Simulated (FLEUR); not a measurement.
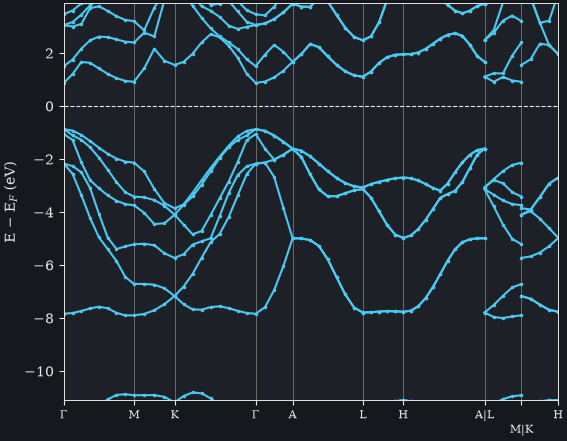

Band structure. Energies are counted from the Fermi level.

Question: What lattice type does the k path imply?

Answer: A hexagonal (primitive) lattice: the path Γ–M–K–Γ–A–L–H–A|L–M|K–H runs through the special points of its Brillouin zone.

System: wurtzite GaP, space group P6_3mc, 4 atoms in the cell.

Space group P6_3mc (No. 186). a = 3.842 Å, b = 3.842 Å, c = 6.333 Å, α = 90.00°, β = 90.00°, γ = 120.00°
```tsv
atom	site	symmetry	x	y	z
Ga	2b	3m.	0.3333	0.6667	0.0001
P	2b	3m.	0.3333	0.6667	0.3739
```

FLEUR; r2SCAN, all-electron, no spin polarisation, no spin-orbit coupling, 8×8×4 k mesh, Fermi-Dirac smearing of 0.05 eV.

Question: Metal, semiconductor or insulator, and what is the gap?

Answer: The material is gapped. The gap along this path is 1.74 eV and direct: both edges lie at Γ. At M the lowest conduction band lies only 0.04 eV higher.

Question: What are the direct gaps at A, K and L?

Answer: The direct gaps are 3.28 eV at A, 5.41 eV at K and 4.18 eV at L.

Question: How much do the top valence band and the lowest conduction band disperse along the path?

Answer: The top valence band spans 3.0 eV and the lowest conduction band 1.9 eV.

The meta-GGA is that of a development version, with a GGA for the radial functions and cores and without core tails. LDA, GGA and most meta-GGA functionals understate gaps. The usual form of GaP is zincblende.

Run time: the r2SCAN band structure behind this (4 atoms in its input) needed 3.5 min of wall time on 4 MPI ranks of Intel Xeon Platinum 8488C (Sapphire Rapids). The command was `inpgen -f crystal.txt -profile fastHighL; mpirun -n 4 fleur_MPI -pe_per_kpt 1; mpirun -n 4 fleur_MPI -pe_per_kpt 1 (bands)`. The host was shared, so the time is rough.
